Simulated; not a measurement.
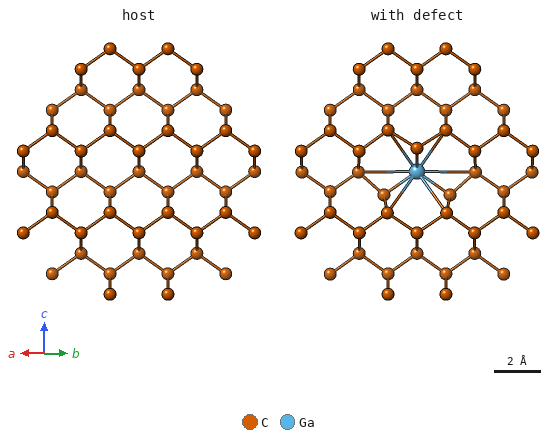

Left: perfect C. Right: the same region with one point defect, after relaxing the atoms in a supercell of 54 sites. A ball-and-stick model of the atoms within 6.0 Å of one point, in a slice 5.0 Å thick across the line of sight, seen along [110].

Method: DFT, PBE, plane-wave PAW, default files, scalar-relativistic. (plane-wave cutoff 420 eV; k-point mesh 3 × 3 × 3; occupations fermi dirac; smearing width 0.01 eV; no spin polarisation) A uniform background neutralises the charged cell. The axes drawn are those of the host's conventional cell.

### Which defect is it?

A carbon atom is replaced by gallium.

The charge state of the cell is −1.

### What does the relaxation do around it?

In the host the C atom has 4 C at 1.54 Å; the Ga atom ends with 4 C at 1.77 Å. Of the host's atoms, a carbon atom moves furthest from its site, by 0.22 Å. Relaxing the atoms from the host's sites lowers the energy by 7.02 eV.

Limits of the set-up: the periodic images lie only 7.6 Å apart, so the values are limited by the cell's size; the cell is charged, on a uniform background, and energies carry no finite-size correction.

Timing: the run behind this (54 atoms in its input) took 2.3 min of wall time on one thread of Arm Neoverse V1, with a peak memory of 0.76 GiB. Launch command: `dft run input.yaml --threads 1 --pin off --max-ram 3072MiB --backend cpu --events-out ev --progress --plain --runs-dir out`. The machine was shared, so the time is rough. The program was a development build.
